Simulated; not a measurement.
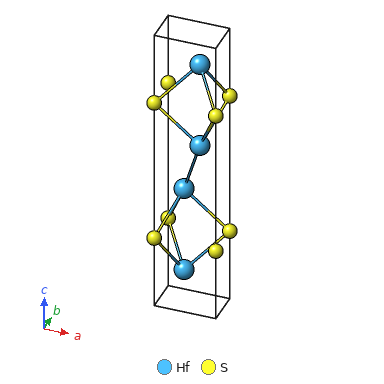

System: Hf₂S, space group P6_3/mmc (No. 194). The picture shows the conventional cell.

The given structure:
```yaml
crystal:
  lattice:
    - [3.37427, 0.00000, 0.00000]
    - [-1.68714, 2.92221, 0.00000]
    - [0.00000, 0.00000, 11.71741]
  atoms:
    - { symbol: Hf, position: [0.66667, 0.33333, 0.89981] }
    - { symbol: Hf, position: [0.33333, 0.66667, 0.39981] }
    - { symbol: Hf, position: [0.66667, 0.33333, 0.60019] }
    - { symbol: Hf, position: [0.33333, 0.66667, 0.10019] }
    - { symbol: S, position: [0.00000, 0.00000, 0.75000] }
    - { symbol: S, position: [0.00000, 0.00000, 0.25000] }
```

Method: volume and cell lengths of one structure relaxed by several density functionals; plane waves with PAW datasets, Γ-centred k mesh. All runs: no spin polarisation.

- occupations: Gaussian
- smearing width: 0.1 eV

The space group named is that of the starting cell.

Describe the result: the volume by functional. The cases: PBEsol; PBE.

PBEsol gives 18.855 Å³/atom, PBE 19.560 Å³/atom.

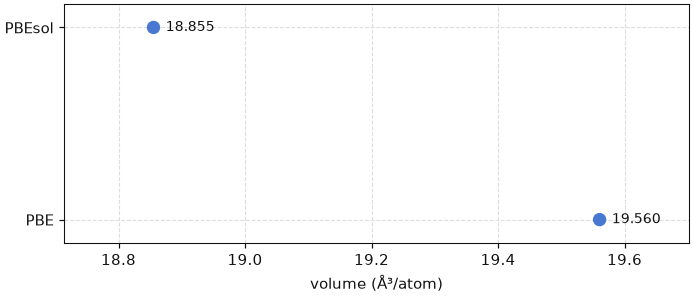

Wall times with 6 atoms in the input, where recorded: PBEsol cell relaxation, 3.9 min; PBE cell relaxation, 4.1 min. They ran on one thread of Intel Xeon Platinum 8175M (Skylake/Cascade Lake). Each time covers all that its run computed. The hosts were shared, so the times are rough. The program was a development build.
